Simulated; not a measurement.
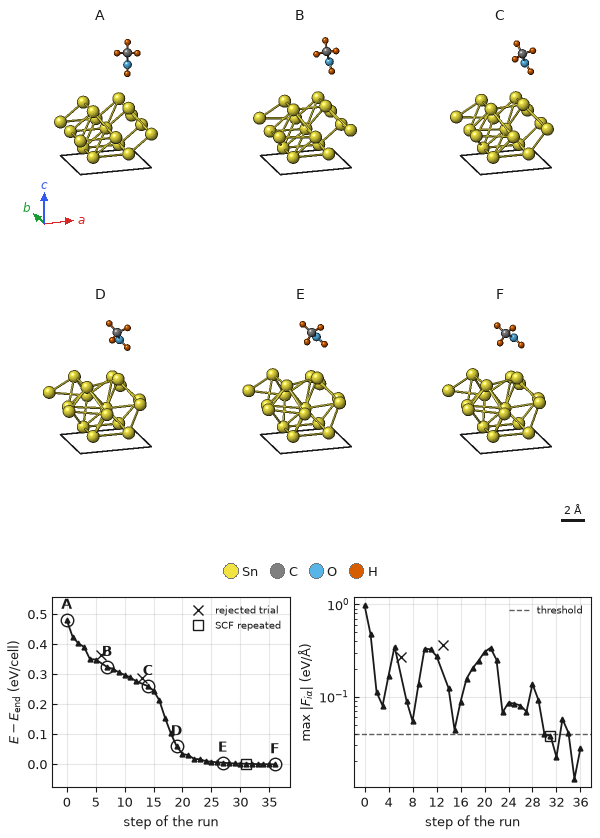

Frames of a constrained relaxation of a slab of composition Sn$_{12}$H$_{4}$CO (cut from the I4/mmm phase), marked on the history of the run. Style: ball-and-stick. Shown: the cell of the calculation, outlined in the plane, without the vacuum, slightly off an axis.

Case: 1 MeOH a cell, upright, over a hollow Sn-Sn-Sn site. The slab is the (1 1 0) face of Sn with MeOH on it. 4 atoms are held fixed.

Method: DFT PBE+D3(BJ), scalar-relativistic, plane waves, PAW.

Input file:
```yaml
crystal:
  lattice:
    - [6.8363002956, 0.0, 0.0]
    - [0.6307727704, 6.8071379774, 0.0]
    - [0.0, 0.0, 25.2957862631]
  atoms:
    - { symbol: Sn, position: [0.25, 0.75, 0.3162582066] }
    - { symbol: Sn, position: [0.25, 0.25, 0.3162582066] }
    - { symbol: Sn, position: [0.75, 0.75, 0.3162582066] }
    - { symbol: Sn, position: [0.75, 0.25, 0.3162582066] }
    - { symbol: Sn, position: [0.5, 0.5, 0.4007051153] }
    - { symbol: Sn, position: [0.5, 0.0, 0.4007051153] }
    - { symbol: Sn, position: [0.0, 0.5, 0.4007051153] }
    - { symbol: Sn, position: [0.0, 0.0, 0.4007051153] }
    - { symbol: Sn, position: [0.75, 0.25, 0.4851020447] }
    - { symbol: Sn, position: [0.75, 0.75, 0.4851020447] }
    - { symbol: Sn, position: [0.25, 0.25, 0.4851020447] }
    - { symbol: Sn, position: [0.25, 0.75, 0.4851020447] }
    - { symbol: C, position: [0.9233547945, 0.9384887135, 0.6368348258] }
    - { symbol: O, position: [0.9480202372, 1.0189092112, 0.5867079001] }
    - { symbol: H, position: [0.7691442146, 0.9028103835, 0.6420530862] }
    - { symbol: H, position: [0.9566845991, 1.0471496013, 0.6673537428] }
    - { symbol: H, position: [1.0252122251, 0.8034579259, 0.6420530862] }
    - { symbol: H, position: [0.9166666667, 0.9166666667, 0.5610040143] }
basis:
  ecutwfc: 420
kpoints:
  mp_grid: { grid: [3, 3, 1] }
hamiltonian:
  xc: pbe
  dispersion: d3bj
scf:
  occupations: { method: gaussian, width: 0.1 }
output:
  forces: true
  eigenvalues: true
  write_density: true
  write_potential: true
  elf: true
  volumetric_format: npy
relax:
  adjacent_minimum: "off"
  f_tol: 0.04
  max_steps: 100
  constraints: [{ sites: [0, 1, 2, 3] }]
efield:
  axis: 3
  dipole_correction: true
  ramp_width: 0.04
```

Launched with:
```bash
dft run input.yaml --threads 4 --pin off --max-ram 10240MiB --backend cpu --events-out ev --progress --plain --runs-dir out
```

Q: What happens along the run?

A: The atom that moves furthest is H16 (2.77 Å at 81° to the normal (−c side)). By element the largest moves are H 2.77 Å, C 1.99 Å, Sn 1.60 Å, O 1.48 Å. The cell stays as it was. Some distances before and after: Sn5–Sn8 4.606 → 3.367 Å, Sn9–Sn10 3.418 → 3.065 Å, Sn9–Sn11 3.418 → 3.070 Å, Sn6–Sn12 3.307 → 2.993 Å. Among the angles between lasting bonds that change: Sn1–Sn6–Sn8 55.6° → 93.5°, Sn2–Sn6–Sn10 180.0° → 143.3°, Sn1–Sn6–Sn11 116.0° → 148.3°. The energy falls by 0.482 eV per cell of the calculation in 33 accepted moves (36 points after the start). The largest force component left free by the constraints goes from 0.98 to 0.028 eV/Å. The line search rejected the trial steps at points 6, 13 of the run, counted from 0. 1 step only repeated the SCF at the same geometry. The run took 8.3 min on 4 threads of Intel(R) Xeon(R) 6975P-C (Granite Rapids) (shared host), peak memory 2.8 GiB. From step 0 to 7: H18 moves most (0.64 Å), energy −0.157 eV per cell of the calculation. From step 7 to 14: H16 moves most (0.82 Å), energy −63.4 meV per cell of the calculation. From step 14 to 19: Sn8 moves most (0.78 Å), energy −0.201 eV per cell of the calculation. From step 19 to 27: H17 moves most (0.62 Å), energy −54.6 meV per cell of the calculation. From step 27 to 36: H17 moves most (0.76 Å), energy −5.5 meV per cell of the calculation.

Limits of the set-up: the periodic images lie only 6.8 Å apart, so the values are limited by the cell's size.
